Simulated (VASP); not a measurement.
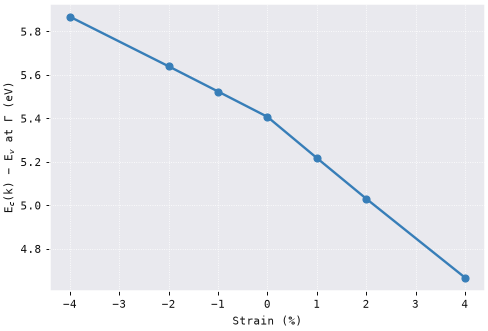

Lowest conduction level at Γ, counted from the valence-band top at Γ.

System: rocksalt AlN, space group Fm-3m (No. 225), 2 atoms in the primitive cell; unstrained, cubic a = 4.069 Å. The cell is strained along x by the value listed, with the other lengths fixed. The atoms keep their fractional positions. VASP 6.6.1; PBE, VASP PAW PBE potentials, release 64 (Al, N), no spin polarisation, no spin-orbit coupling, 11×11×11 k mesh, 520 eV cutoff.

How does this level move from −4 % to +4 %?

Γ falls by 1.20 eV.

The values:
| strain | Γ (eV) | gap on the mesh (eV) |
| --- | --- | --- |
| −4 % | 5.87 | 4.64 |
| −2 % | 5.64 | 4.59 |
| −1 % | 5.52 | 4.57 |
| 0 % | 5.41 | 4.55 |
| +1 % | 5.22 | 4.38 |
| +2 % | 5.03 | 4.22 |
| +4 % | 4.67 | 3.92 |

The smallest gap over all k points computed is 4.64, 4.59, 4.57, 4.55, 4.38, 4.22 and 3.92 eV in turn; it lies up to 1.22 eV under the lowest value plotted. The strain splits the threefold valence top at Γ, and levels count from its highest part. LDA, GGA and most meta-GGA functionals understate gaps. Most measured crystals of this composition in the Crystallography Open Database have another space group (No. 186). The usual form of AlN is wurtzite. A mesh with an odd division misses points of the zone boundary, where a smaller gap can lie.

Cost: 7 timed runs behind this (PBE single point; inputs of 2 atoms) took 7.4 to 27 s of wall time each (median 16 s), on one MPI rank of Intel Xeon Platinum 8375C (Ice Lake). Launch command: `mpirun -np 1 vasp_std > vasp.out`. The hosts were shared with other jobs.
